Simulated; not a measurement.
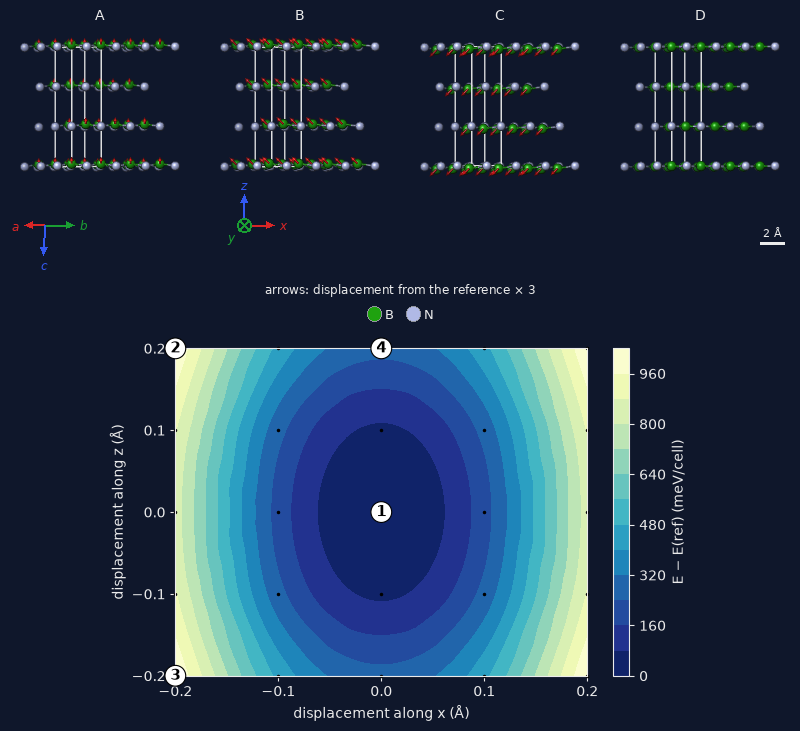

A scan of crystalline BN (R3m): the B atom (one in each cell of 2 atoms) is moved over the plane of the Cartesian directions x and z, all else fixed. The map is interpolated between the computed points (dots). The frames are shuffled; each belongs to one numbered point. A ball-and-stick model of the conventional cell (3 times the calculation's cell), repeated 2 × 3 × 1 with one cell outlined, seen nearly along the normal of the scanned plane. Red arrows: displacements from the reference. Lengths and directions refer to the drawn axes.

Theory: DFT LDA, scalar-relativistic, plane waves, PAW. Settings: plane-wave cutoff 420 eV; k-point mesh 12 × 12 × 12; occupations gaussian; smearing width 0.05 eV; no spin polarisation. Energies (free energies at the smearing named) are counted from the cell as listed in its source, which wasn't relaxed.

Which frame belongs to which numbered point?

Answer. Point 1 is frame D, at (0.00, 0.00) and 0 meV/cell; 2 is frame B, at (−0.20, 0.20) and 1032 meV/cell; 3 is frame C, at (−0.20, −0.20) and 1034 meV/cell; 4 is frame A, at (0.00, 0.20) and 267 meV/cell. In pairs of (displacement along x (Å); displacement along z (Å)): the lowest computed point lies at (0.00, 0.00) (0 meV/cell), the highest at (−0.20, −0.20), (0.20, −0.20) (1034 meV/cell).  Over the ranges scanned the energy rises more along the first axis, the displacement along x.

Time and hardware: 15 of the runs behind this (LDA single point; inputs of 2 atoms) took 4.5 to 35 s of wall time each (median 21 s), on one thread of Intel Xeon at 2.5 GHz (Skylake/Cascade Lake). Launch command: `dft run input.yaml --threads 1 --pin off --max-ram 2560MiB --backend cpu --events-out ev --progress --plain --runs-dir out`. The hosts were shared, so the times are rough. The program was a development build.
